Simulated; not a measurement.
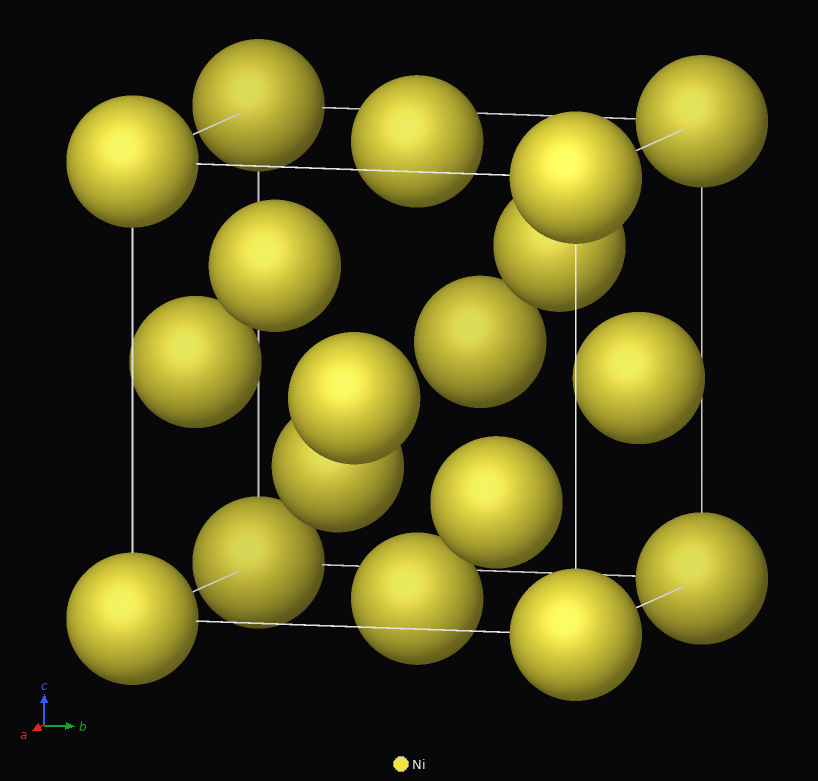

Crystal structure, spheres-only style, seen slightly off an axis. Lines trace the edges of the conventional unit cell.

Cell: a = 5.03 Å, b = 5.03 Å, c = 5.03 Å, α = 90.00°, β = 90.00°, γ = 90.00°.

> How many atoms belong to the cell?

8 (nickel), counting shared atoms by their share.

> To which lattice type does it belong?

Face-centred cubic.

> What space-group symmetry does the structure have?

Fd-3m (No. 227), with Ni on 8a.

> Identify the structure type.

Diamond.

The model was built from a structure listed in the Materials Project, with elements exchanged, so it need not be a known form of the compound. Atoms and cell were optimised with the program, DFT r2SCAN, scalar-relativistic, plane waves, PAW.

The r2SCAN cell relaxation behind this (8 atoms in its input) needed 84 s of wall time on one thread of AMD EPYC 9R45 (Zen 5), with a peak memory of 0.99 GiB. The host was shared, and the program was a development build.
